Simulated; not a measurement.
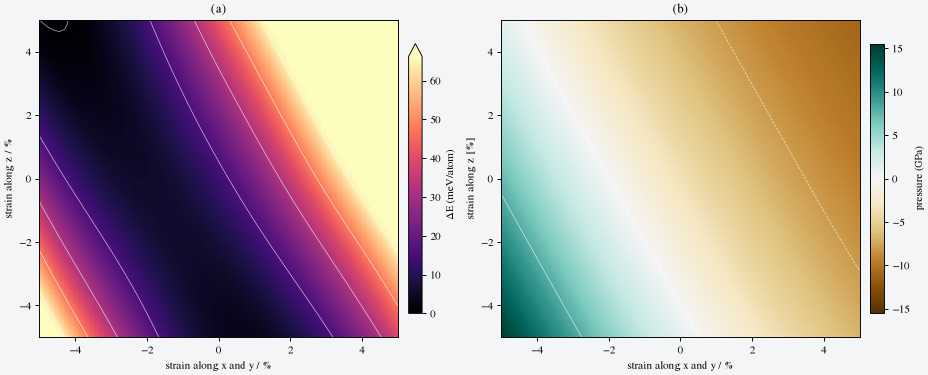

Ag (Im-3m, No. 229; 1 atom in the cell). The cell is strained homogeneously, by one strain along x and y and another along z, with fractional coordinates fixed (x, y and z along the cube axes). Coordinates scanned: (1) strain along x and y; (2) strain along z. Grid: 5 × 5 points. Points are written as (first, second). Energies: meV/atom, counted from the lowest grid point. The reference cell is the one listed in the database, not relaxed at this level. These are results of DFT r2SCAN, scalar-relativistic, plane waves, PAW, not measurements. Settings: cutoff 500 eV, k-mesh 20×20×20, gaussian smearing 0.15 eV, no spin polarisation.

Panel (a) is the energy and panel (b) the computed pressure on the same grid.

The picture shows a smooth colour map with a few white contour lines, one colour for all values above the top of the scale. Between grid points the surface is interpolated.

How does the pressure vary over the map, and what is it at the lowest grid point?

Answer. It runs from −11.0 GPa at (5.0 %, 5.0 %) to 15.5 GPa at (−5.0 %, −5.0 %). At the lowest grid point, (−5.0 %, 5.0 %), it is 1.2 GPa. That point lies on the edge of the scan.

| strain along z ↓, strain along x and y → | −5.0 | −2.5 | 0.0 | 2.5 | 5.0 |
| --- | --- | --- | --- | --- | --- |
| 5.0 | 1.2 | −3.5 | −6.9 | −9.4 | −11.0 |
| 2.5 | 4.0 | −1.4 | −5.4 | −8.3 | −10.3 |
| 0.0 | 7.3 | 1.1 | −3.6 | −6.9 | −9.4 |
| −2.5 | 11.1 | 3.9 | −1.4 | −5.4 | −8.2 |
| −5.0 | 15.5 | 7.3 | 1.1 | −3.5 | −6.8 |
